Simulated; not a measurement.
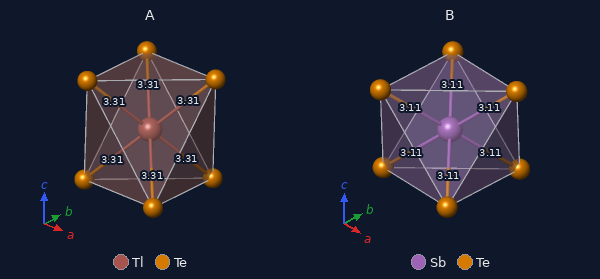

Sites of one shape (octahedron) in TlSbTe₂, R-3m. The shape measure S (0 to 100) is the computed least-squares distance from an ideal polyhedron; S = 0 means ideal. Source: a calculation's input that goes back to an entry of the Crystallography Open Database (an earlier step may have relaxed or displaced it).

Rank the polyhedra from the most regular to the most distorted, by the shape measure S.

B (SbTe6, S = 0.01, bonds 3.11 Å), A (TlTe6, S = 0.54, bonds 3.31 Å).

Time and hardware: the PBEsol single point behind this was stopped at its time limit after 64 s of wall time on one thread of Arm Neoverse N1. Shared host; development build.
